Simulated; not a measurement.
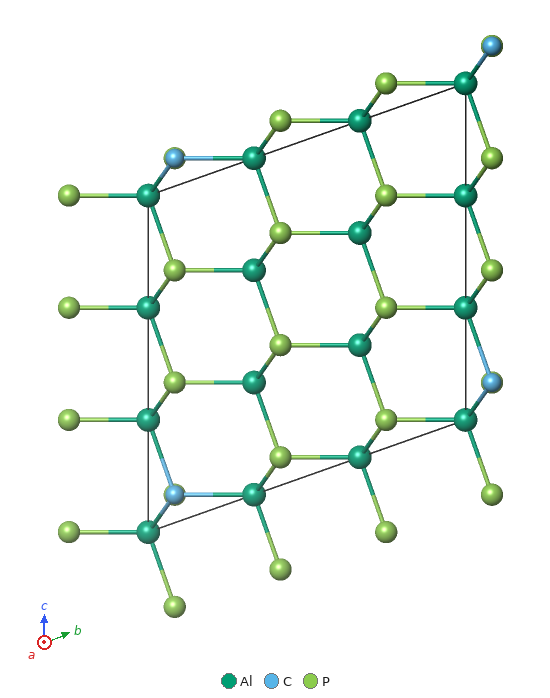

The figure gives a ball-and-stick picture of the atoms, viewed along the a axis. The simulation cell is drawn as a box. Some neighbours outside the box are added.

Size of the cell: a = 11.56 Å, b = 11.56 Å, c = 11.56 Å, α = 60.00°, β = 60.00°, γ = 60.00°.

Treated as bonds: Al–C up to 2.56 Å, Al–P up to 2.96 Å (cut-off distances).

The composition is Al₂₇P₂₆C.

State the lattice type.

Face-centred cubic.

To which atoms is each P bonded?

Four Al in a tetrahedral arrangement at about 2.4 Å.

Describe the bonded network.

The bonds build a three-dimensional framework.

Its origin is a structure as deposited in the Crystallography Open Database, repeated into a supercell with a point defect put in. Earlier steps of the study may have refined or changed the cell and positions. A calculation with the program used it as input.

At this level of theory the cell isn't at rest (force components up to 1.8 eV/Å), so its distances can differ from those at equilibrium, the more so the softer the solid.

Cost: the run behind this (54 atoms in its input) took 59 s of wall time on one thread of Arm Neoverse V2, with a peak memory of 1.6 GiB. Launch command: `dft run input.yaml --threads 1 --pin off --max-ram 3072MiB --backend cpu --events-out ev --progress --plain --runs-dir out`. The host was shared with other jobs. The program was a development build.
